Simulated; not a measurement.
# Band-structure calculation of PtS$_{2}$ (part 2 of 2)

PtS$_{2}$ (P-1, 3 atoms in the cell); DFT, HSE06, plane waves, PAW, no spin polarisation; cutoff 420 eV, 6×6×4 k-mesh, fixed occupations. The structure derives from an entry of the Crystallography Open Database. The geometry comes from this level: r2scan-rvv10 (a point of a series of strains). It belongs to a series of runs on one base structure; here: shear_xy strain -0.9%.

Geometry of the input (Å; fractional positions):
```
3.5526  -0.0163  0.0000
-1.7905  3.0848  0.0000
0.0000  0.0000  5.1228
Pt 0.0000  0.0000  0.0000
S  0.3319  0.6667  0.2393
S  0.6681  0.3333  0.7607
```

**Output, continued**
```
--- Stress (GPa, compression-positive) ---
       -1.360198       0.730220      -0.145536
        0.730220      -1.360691      -0.001249
       -0.145536      -0.001248      -0.129815
  P = ⅓ Tr σ = -0.9502 GPa (-9.502 kbar)
--- Band table (eV; the first three rows and the last of 76) ---
  k-point 0: bands = ["-93.6983", "-46.6016", "-46.5945", "-46.4991", "-6.5845", "-3.4856", "2.4219", "2.9134", "2.9475", "5.5410", "5.5806", "7.5376", "8.9830", "9.0533", "10.1687", "12.9405", "12.9422", "15.6519", "16.5756"]
  k-point 1: bands = ["-93.6983", "-46.6017", "-46.5946", "-46.4991", "-6.4127", "-3.9018", "2.9277", "2.9620", "3.0499", "5.5279", "5.5681", "7.4860", "8.8635", "8.9267", "9.3898", "13.2239", "13.2309", "15.9935", "17.4777"]
  k-point 2: bands = ["-93.6983", "-46.6017", "-46.5946", "-46.4990", "-6.1872", "-4.3403", "2.9422", "2.9768", "3.7641", "5.5152", "5.5560", "7.3401", "8.6693", "8.7521", "8.8095", "13.5240", "13.5340", "16.5143", "18.3098"]
  k-point 75: bands = ["-93.6981", "-46.6207", "-46.5985", "-46.4941", "-4.6851", "-4.0819", "1.8335", "3.5646", "4.3571", "4.6535", "6.2009", "6.3253", "6.7517", "7.1889", "8.5389", "12.5929", "13.1254", "16.2715", "16.5031"]
```

**File bands.tsv**
```
# k_distance	band_0	band_1	band_2	band_3	band_4	band_5	band_6	band_7	band_8	band_9	band_10	band_11	band_12	band_13	band_14	band_15	band_16	band_17	band_18
# fermi_ev = 10.168662
# lock_threshold_ev = 1e-6
# [0, 0, 0] at k_distance = 0.000000
# [0.5, 0, 0] at k_distance = 1.025196
# [0.3333333333, 0.3333333333, 0] at k_distance = 1.612396
# [0, 0, 0.5] at k_distance = 2.945606
# [0.5, 0, 0.5] at k_distance = 3.970803
# [0.3333333333, 0.3333333333, 0.5] at k_distance = 4.558003
# [0, 0.25, 0.3333333333] at k_distance = 5.367681
# [-0.171875, 0, 0.195312] at k_distance = 6.139434
# [0.28125, -0.282552, 0.298177] at k_distance = 6.957717
# levels_relative_to = fermi_ev
# free_energy_ev = -14331.469396
# largest_residual_norms_ev = 2.831e-4 7.954e-4 7.704e-4 8.285e-4 2.809e-4 2.955e-4 9.745e-4 9.392e-4 7.519e-4 1.765e-3 2.074e-3 2.122e-3 1.001e-3 1.116e-3 1.112e-3 1.657e-3 1.683e-3 2.502e-3 1.696e-3
0.000000	-103.866971	-56.770262	-56.763162	-56.667725	-16.753130	-13.654228	-7.746792	-7.255259	-7.221188	-4.627655	-4.588031	-2.631099	-1.185638	-1.115330	0.000000	2.771859	2.773553	5.483271	6.406922
1.025196	-103.866704	-56.784227	-56.773715	-56.662638	-14.721476	-14.435245	-8.064792	-6.512862	-5.924553	-4.635740	-3.959085	-3.763315	-3.500474	-3.473060	-2.883103	2.245463	3.330130	6.332529	7.250400
1.612396	-103.866680	-56.783176	-56.777088	-56.662103	-14.468124	-14.428889	-7.179642	-6.800099	-6.796615	-5.163846	-5.105640	-4.326974	-2.987557	-1.883648	-1.842737	1.426569	1.467141	6.143525	9.288793
2.945606	-103.866977	-56.770385	-56.763283	-56.667710	-16.355890	-14.508968	-7.226500	-7.191834	-6.404534	-4.653457	-4.612674	-2.828535	-1.499340	-1.416559	-1.359156	3.355296	3.365318	6.345647	8.141098
3.970803	-103.866692	-56.784194	-56.773633	-56.662683	-14.849024	-14.208236	-8.327393	-6.646621	-5.817755	-5.510483	-3.962086	-3.837701	-3.360768	-3.073608	-1.603936	2.404342	3.014990	6.011536	6.265204
4.558003	-103.866673	-56.783042	-56.776947	-56.662005	-14.446509	-14.422483	-7.019707	-7.016444	-6.730366	-4.822510	-4.786827	-4.268715	-3.996028	-2.492051	-2.490195	2.818935	2.854569	8.241166	8.813797
5.367681	-103.866845	-56.777758	-56.767657	-56.665271	-15.721283	-14.326088	-7.501486	-6.795700	-6.164730	-5.689308	-4.901554	-3.608343	-1.589078	-1.395776	-0.444815	1.274205	2.259018	6.089829	7.809125
6.139434	-103.866904	-56.771927	-56.768017	-56.666412	-16.248664	-14.031807	-7.459889	-7.004684	-6.601020	-5.170964	-4.852100	-3.281210	-1.765035	-1.193786	-0.072369	1.947421	2.373242	6.538920	7.539225
6.957717	-103.866827	-56.781678	-56.765642	-56.664784	-15.605255	-14.271643	-7.539550	-6.716503	-6.300554	-5.689738	-4.839117	-3.725508	-1.765147	-1.571880	-0.494819	1.195756	2.296468	5.988537	7.587719
```

**File rho_z.tsv**
```
# z_ang	rho[e/angstrom^3]
# format = dft-planar-average/11
# lattice	3.552624095	-0.016342071	0.000000000
# lattice	-1.790464696	3.084833751	0.000000000
# lattice	0.000000000	0.000000000	5.122830613
# sites	3
# site	78	0.000000000	0.000000000	0.000000000
# site	16	-0.014418622	2.051101900	1.225656373
# site	16	1.776578021	1.017389780	3.897174241
0.000000	1.534736e0
0.142301	1.462272e0
0.284602	1.280559e0
0.426903	1.055780e0
0.569203	8.392632e-1
0.711504	6.657625e-1
0.853805	5.488452e-1
0.996106	4.727324e-1
1.138407	4.164849e-1
1.280708	3.772516e-1
1.423009	3.525656e-1
1.565309	3.294864e-1
1.707610	2.939751e-1
1.849911	2.429853e-1
1.992212	1.862625e-1
2.134513	1.362825e-1
2.276814	1.003503e-1
2.419114	7.952045e-2
2.561415	7.279889e-2
2.703716	7.952045e-2
2.846017	1.003503e-1
2.988318	1.362825e-1
3.130619	1.862625e-1
3.272920	2.429853e-1
3.415220	2.939751e-1
3.557521	3.294864e-1
3.699822	3.525656e-1
3.842123	3.772516e-1
3.984424	4.164849e-1
4.126725	4.727324e-1
4.269026	5.488452e-1
4.411326	6.657625e-1
4.553627	8.392632e-1
4.695928	1.055780e0
4.838229	1.280559e0
4.980530	1.462272e0
```

**File v_z.tsv**
```
# z_ang	v_es[eV]	v_tot[eV]
# format = dft-planar-average/11
# xc	hse06
# density_cutoff_ev	1680
# datasets	Pt=:simpson_from_first_knot:soft:fock:shift=0	S=:simpson_from_first_knot:soft:fock:shift=0
# lattice	3.552624095	-0.016342071	0.000000000
# lattice	-1.790464696	3.084833751	0.000000000
# lattice	0.000000000	0.000000000	5.122830613
# sites	3
# site	78	0.000000000	0.000000000	0.000000000
# site	16	-0.014418622	2.051101900	1.225656373
# site	16	1.776578021	1.017389780	3.897174241
0.000000	-4.053622e0	-1.560550e1
0.142301	-3.696142e0	-1.518750e1
0.284602	-2.681032e0	-1.400092e1
0.426903	-1.325866e0	-1.238725e1
0.569203	-1.072585e-2	-1.075886e1
0.711504	1.188260e0	-9.236962e0
0.853805	2.287335e0	-7.891924e0
0.996106	3.121844e0	-6.875279e0
1.138407	3.718310e0	-6.063365e0
1.280708	4.313495e0	-5.145149e0
1.423009	5.064750e0	-3.926275e0
1.565309	6.182084e0	-2.230308e0
1.707610	7.872640e0	4.797343e-2
1.849911	1.001680e1	2.735903e0
1.992212	1.205263e1	5.317009e0
2.134513	1.348036e1	7.269798e0
2.276814	1.429836e1	8.527978e0
2.419114	1.473029e1	9.234646e0
2.561415	1.486482e1	9.451557e0
2.703716	1.473029e1	9.234646e0
2.846017	1.429836e1	8.527978e0
2.988318	1.348036e1	7.269798e0
3.130619	1.205263e1	5.317009e0
3.272920	1.001680e1	2.735903e0
3.415220	7.872640e0	4.797343e-2
3.557521	6.182084e0	-2.230308e0
3.699822	5.064750e0	-3.926275e0
3.842123	4.313495e0	-5.145149e0
3.984424	3.718310e0	-6.063365e0
4.126725	3.121844e0	-6.875279e0
4.269026	2.287335e0	-7.891924e0
4.411326	1.188260e0	-9.236962e0
4.553627	-1.072585e-2	-1.075886e1
4.695928	-1.325866e0	-1.238725e1
4.838229	-2.681032e0	-1.400092e1
4.980530	-3.696142e0	-1.518750e1
```

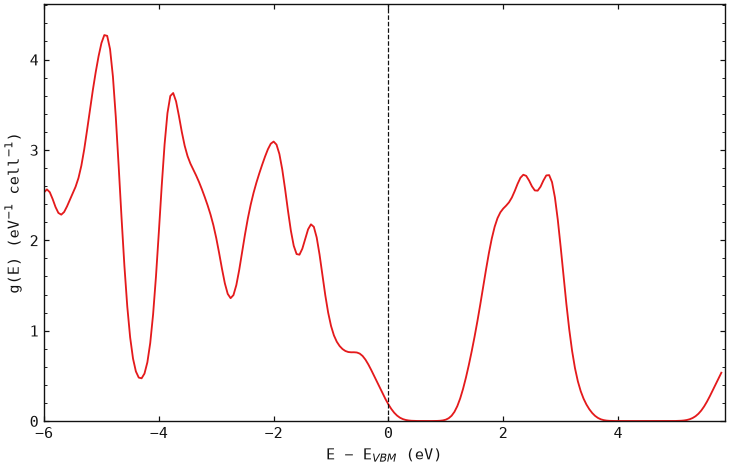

**Figure 1.** Density of states (the curve is built from the levels of the k mesh with Gaussians 0.4 eV wide, which also blur the band edges), with energies from the valence-band top. There is a gap of 1.40 eV on the k-point mesh. Small ripples come from the finite k-point mesh.

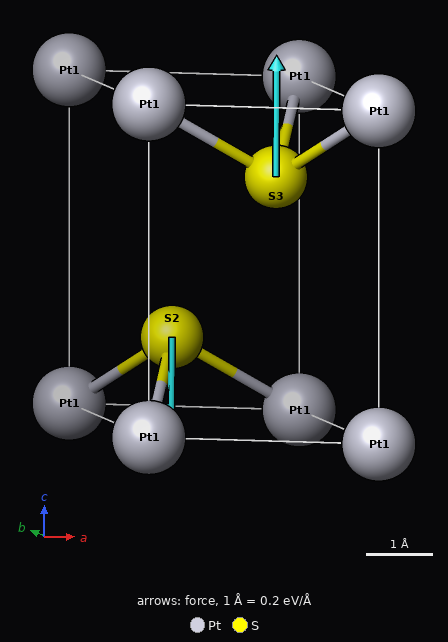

**Figure 2.** Forces on the atoms as teal arrows (ball-and-stick view of the cell of the calculation, seen slightly off an axis; atoms are numbered from 1 in the order of the input). The largest act on S2, S3 (0.38 eV/Å). The geometry is not a stationary point of this energy.

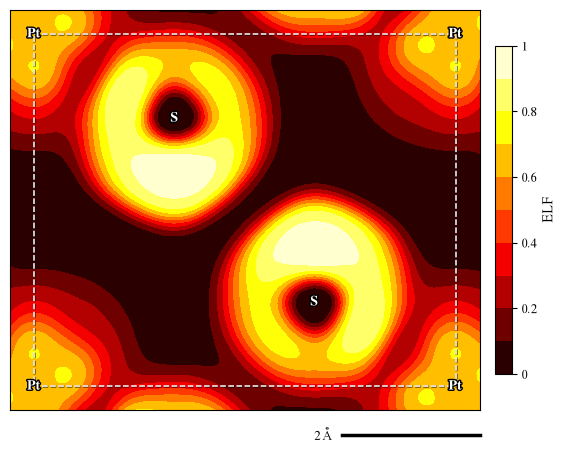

**Figure 3.** Electron localisation function on the (010) plane of the conventional cell. Atoms in the plane: Pt and S. Pt–S (2.39 Å): the ELF is about 0.50 at the midpoint. The strong features right at Pt lie inside the PAW spheres (semicore, d or f shells) and say nothing about bonding. Core electrons are frozen (PAW), so the fields are smoothed inside the atomic spheres.

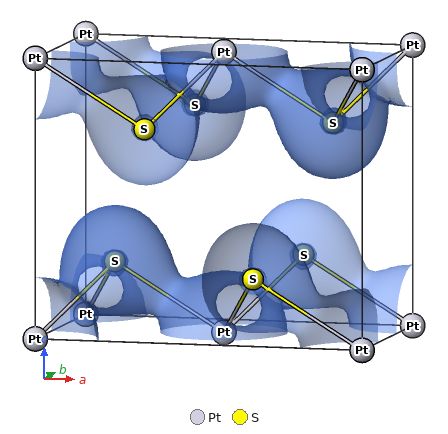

**Figure 4.** Isosurface of the valence electron density at 0.5 e/Å³ (blue), seen slightly off an axis. Sticks mark near contacts. The outline is the cell set on symmetry axes. At this value the density is joined into sheets; it holds about 75 % of the electrons treated as valence (semicore included). On the grid the lowest density along these lines, outside the cores, is 0.68 e/Å³ (Pt–S, 2.39 Å).

The HSE06 single point behind this (3 atoms in its input) needed 28 s of wall time on 4 threads of Intel Xeon 6975P-C (Granite Rapids), with a peak memory of 2.1 GiB. Command: `dft run input.yaml --threads 4 --pin off --max-ram 5529MiB --backend cpu --events-out ev --progress --plain --runs-dir out`. The host was shared with other jobs. The program was a development build.
